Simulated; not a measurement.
Run report: WN2, single-point calculation

System: WN2 (P-6m2, 3 atoms in the cell).
Method: DFT r2SCAN, scalar-relativistic, plane waves, PAW, no spin polarisation.

The structure derives from a Materials Project entry. Figures and captions count atoms from 1; the log counts them from 0 in places.

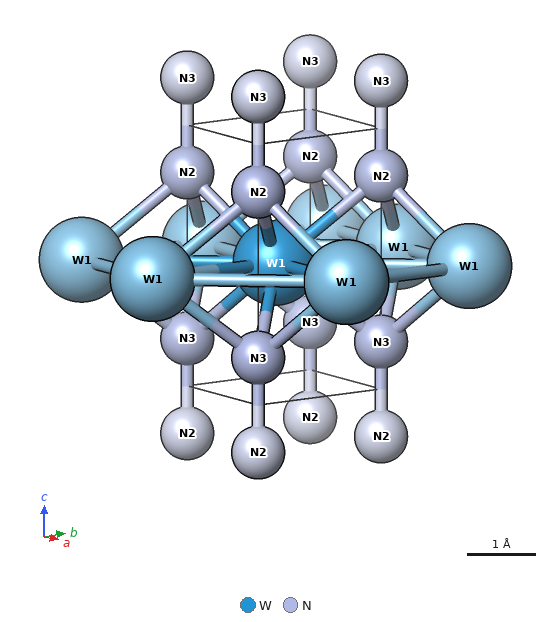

*The structure (ball-and-stick view of the cell of the calculation, seen slightly off an axis; neighbours outside the cell are drawn fainter; atoms are numbered from 1 in the order of the input).*

Key numbers:

| quantity | value |
| --- | --- |
| outcome | converged |
| space group (tolerance 0.01 Å) | P-6m2 (187) |
| electrons treated | 24 |
| free energy | −11168.0095 eV |
| Fermi energy | 18.184 eV |
| gap on the k-point mesh | 1.35 eV |
| pressure | −2.53 GPa |
| largest force (length of the vector) | 0.075 eV/Å |
| hardware | 1 thread of an Arm (aarch64) CPU, shared host |
| wall time | 6.1 s |
| peak memory | 0.38 GiB |

Notes:

Spin–orbit coupling is left out, which matters for W.

Input:
```yaml
crystal:
  lattice:
    - [2.9164117219, 0.0, 0.0]
    - [-1.4582058609, 2.525686639, 0.0]
    - [0.0, 0.0, 3.90110873]
  atoms:
    - { symbol: W, position: [0.66666667, 0.33333333, 0.5] }
    - { symbol: "N", position: [0.0, 0.0, 0.81824904] }
    - { symbol: "N", position: [0.0, 0.0, 0.18175096] }
basis:
  ecutwfc: 500
kpoints:
  mp_grid: { grid: [9, 9, 6] }
hamiltonian:
  xc: r2scan
scf:
  occupations: { method: gaussian, width: 0.1 }
output:
  forces: true
  stress: true
  eigenvalues: true
```

Command:
```bash
dft run input.yaml --threads 1 --pin off --max-ram 1228MiB --backend cpu --events-out ev --progress --plain --runs-dir out
```

Log:
```
Engine: dft, aarch64-unknown-linux-gnu
Pseudopotentials: kind: paw
Pseudopotential: W, paw, valence charge 14, recommended cutoff 500 eV (meta_gga), W.paw
Pseudopotential: N, paw, valence charge 5, recommended cutoff 500 eV (meta_gga), N.paw
Functional definition: r2SCAN
  parameter k0 = 0.174
  parameter k1 = 0.065
  parameter a1 = 4.9479
  exchange = r2scan_x(k0 = k0, k1 = k1, a1 = a1)
  correlation = r2scan_c
Crystal: 3 atoms, lattice volume = 28.735 Å³
Basis set: ecut = 500 eV, 723 PW (Γ), exchange–correlation on 96×96×120 points (64 copies of the dense FFT grid, shifted against one another)
Bands: 16, of which v1, the nominal top of the filled ones, is band 12 counted from 1 (11 counted from 0)
Symmetry: 12 space group operations
Space group: P-6m2 (ITA 187), of the structure as read, at distance tolerance 3.1e-5 Å
k-points: 48 of 486 (time reversal used)
Non-local potential: W, projectors of the file, l = 0: 3, l = 1: 2, l = 2: 2, l = 3: 1
Non-local potential: N, projectors of the file, l = 0: 2, l = 1: 2, l = 2: 1
PAW form: soft (Blöchl's): semilocal exchange-correlation on the pseudo side does not see the compensation charge
PAW frozen core: W, regenerated for the run's functional (the file was generated under x = pbe(κ = 0.804, μ = 0.2195149727645171), c = pbe(β = 0.06672455060314922))
PAW frozen core: N, regenerated for the run's functional (the file was generated under x = pbe(κ = 0.804, μ = 0.2195149727645171), c = pbe(β = 0.06672455060314922))
PAW one-centre angular grid: W, 590 points (default); XC on 160 Gauss nodes
PAW one-centre angular grid: N, 302 points (default); XC on 160 Gauss nodes
Initial density: superposition of atomic densities (neutral atoms: chi_scale 0, normalization atom), corrected by the library's trained network
Initial wavefunctions: pseudopotential atomic-orbital guess
Functional: x = r2scan, c = r2scan; τ floored in thin density (d = 2e-4 eV/Å³)
SCF iter   1: F=—  HF=-11167.899102 eV  |F-HF|=—  |Δ(HF+E_count)|=         —  Δρ=1.33e-2  dr2=2.09e-2  dr2_τ=2.85e-1  ethr=1.77e-3  ⟨swp⟩=5.9  Hψ=4158  notcnv=0
preconditioner: auto → none  [insulator: Δε(μ)=1.305 eV  Ē_g=12.505 eV  σ=0.100 eV  W_gap=1.00  n_scr=8 (ndim 8)  ℏωp=27.7 eV  f_vac=0.001  D(μ)=0.00/eV (n_scr^D=0)  ε∞_Penn≈5.9]
SCF iter   2: F=—  HF=-11168.008101 eV  |F-HF|=—  |Δ(HF+E_count)|=   1.09e-1  Δρ=8.07e-3  dr2=1.43e-2  dr2_τ=1.37e-3  ethr=8.69e-5  ⟨swp⟩=2.0  Hψ=1728  notcnv=0
SCF iter   3: F=—  HF=-11168.011994 eV  |F-HF|=—  |Δ(HF+E_count)|=   3.89e-3  Δρ=7.15e-3  dr2=1.60e-2  dr2_τ=2.30e-3  ethr=5.98e-5  ⟨swp⟩=2.0  Hψ=1316  notcnv=0
SCF iter   4: F=—  HF=-11168.009544 eV  |F-HF|=—  |Δ(HF+E_count)|=   2.45e-3  Δρ=1.15e-3  dr2=4.50e-4  dr2_τ=3.24e-5  ethr=5.98e-5  ⟨swp⟩=2.5  Hψ=1035  notcnv=0
SCF iter   5: F=—  HF=-11168.009460 eV  |F-HF|=—  |Δ(HF+E_count)|=   8.42e-5  Δρ=4.16e-4  dr2=5.03e-5  dr2_τ=3.98e-6  ethr=1.88e-6  ⟨swp⟩=2.1  Hψ=1138  notcnv=0
SCF iter   6: F=—  HF=-11168.009459 eV  |F-HF|=—  |Δ(HF+E_count)|=   4.19e-7  Δρ=1.78e-4  dr2=9.51e-6  dr2_τ=3.00e-7  ethr=2.10e-7  ⟨swp⟩=1.9  Hψ=988  notcnv=0
SCF iter   7: F=—  HF=-11168.009460 eV  |F-HF|=—  |Δ(HF+E_count)|=   3.64e-7  Δρ=5.00e-5  dr2=7.06e-7  dr2_τ=2.63e-8  ethr=3.96e-8  ⟨swp⟩=2.8  Hψ=1111  notcnv=0
SCF iter   8: F=-11168.009460 eV  HF=-11168.009460 eV  |F-HF|=2.87e-8  |Δ(HF+E_count)|=   2.92e-8  Δρ=1.26e-5  dr2=4.87e-8  dr2_τ=2.91e-9  ethr=4.17e-10  ⟨swp⟩=3.8  Hψ=3360  notcnv=0
SCF 1 converged in 8 iterations: F = -11168.009460 eV  dr2 = 4.87e-8
  greatest PAW one-centre occupation: 0.999 electrons in one spin orbital (limit 2), on the W atom at site 0 (counted from 0), in its partial waves of l = 0
```

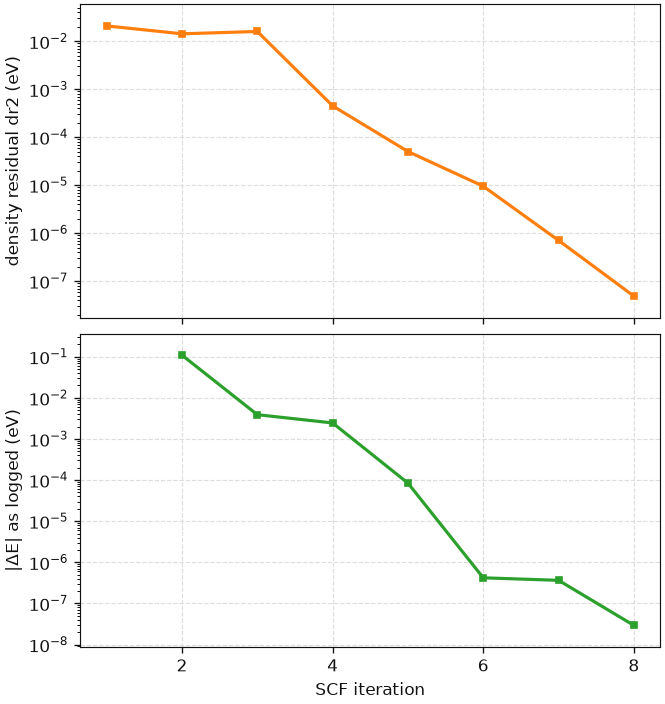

*Convergence of the self-consistent field: density residual dr2 and size of the energy change against the SCF iteration.*

The residual falls almost steadily, with no more than small rises.

```
SCF converged after 8 iterations
Free energy (F): -11168.009460 eV
Harris-Foulkes:  -11168.009460 eV  (|F-HF|=2.87e-8)
Internal energy: -11168.009460 eV  (E = F + TS)
E sigma→0 (E₀):  -11168.009460 eV
Fermi energy:    18.184403 eV
--- Per-component energies (eV) ---
  E_band       = -108.747003
  E_kinetic    = 716.652661
  E_local      = -1063.147094  (includes V_loc(G=0)·N_el)
  E_nonlocal   = 89.961731
  E_hartree    = 362.930436
  E_xc         = -368.491301
  E_vxc        = -429.148350  (∫ρ·V_xc dr)
  E_paw        = -8850.531111  (= ΣΔE_a)
  E_vpaw       = -172.013253  (= ΣTr[D̂ρ^β])
  E_aug_tail   = -0.000002  (compensation charges beyond the density's cutoff)
  E_vtau       = 23.085099  (kinetic-family band-sum trace: ∫τ·v_τ [+ j·A + Jᵃ·Aᵃ] dr)
  E_ewald      = -2054.737703
  E_core_change = -0.647078  (= ΣΔE_core)
  E_smearing   = -0.000000  (= −TS)
  E_closure    = -0.000000  (closes the sum)
  Σ components = -11168.009460   (vs F -11168.009460, Δ=0.00e0)
--- Forces (eV/Å), atoms counted from 1 ---
  atom   1  W     -0.00000000     0.00000000     0.00000000
  atom   2  N     -0.00000000    -0.00000000    -0.07475234
  atom   3  N     -0.00000000    -0.00000000     0.07475234
  max |Σ_I F_I| component: 2.96e-16 eV/Å
--- Stress (GPa, compression-positive) ---
       -2.357082       0.000000       0.000000
        0.000000      -2.357082       0.000000
        0.000000       0.000000      -2.873107
  P = ⅓ Tr σ = -2.5291 GPa (-25.291 kbar)
--- Band table (eV; the first three rows and the last of 48) ---
  k-point 0: bands = ["-59.1470", "-22.7271", "-22.5014", "-22.5014", "-4.2677", "4.7004", "6.0105", "11.1614", "11.1614", "15.3363", "15.3363", "16.4097", "19.0256", "19.0256", "21.3740", "22.1361"]
  k-point 1: bands = ["-59.1469", "-22.7374", "-22.5010", "-22.5010", "-4.0559", "3.1482", "7.7805", "11.3188", "11.3188", "14.7546", "14.7546", "16.1565", "19.5570", "19.5570", "21.5025", "22.0688"]
  k-point 2: bands = ["-59.1467", "-22.7578", "-22.5002", "-22.5002", "-3.5407", "1.5198", "10.0806", "11.7682", "11.7682", "13.7059", "13.7059", "15.1780", "20.1839", "20.1839", "22.1235", "22.1829"]
  k-point 47: bands = ["-59.0754", "-23.1588", "-23.0538", "-22.5547", "-2.8667", "3.1642", "8.4218", "9.8764", "11.1700", "13.6298", "13.7359", "17.5101", "19.2707", "19.4013", "22.2322", "23.4659"]
```

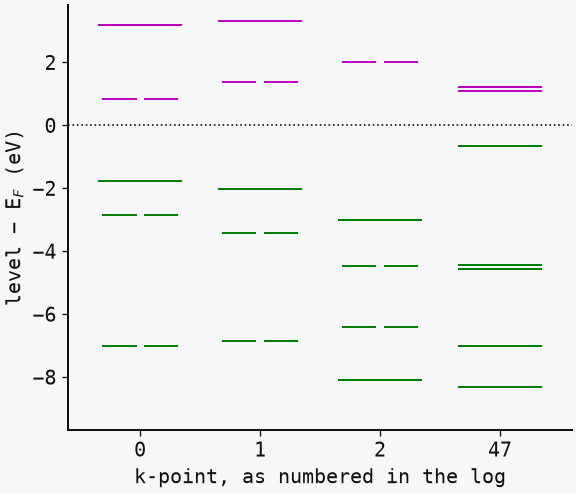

*Kohn–Sham levels near the Fermi level (dotted) at the few k-points that the log prints; levels within 0.02 eV of each other stand side by side.*

Among these points the highest filled and lowest empty levels are 1.52 eV apart; the gap on the full mesh, 1.35 eV, has an edge at a point that isn't printed.
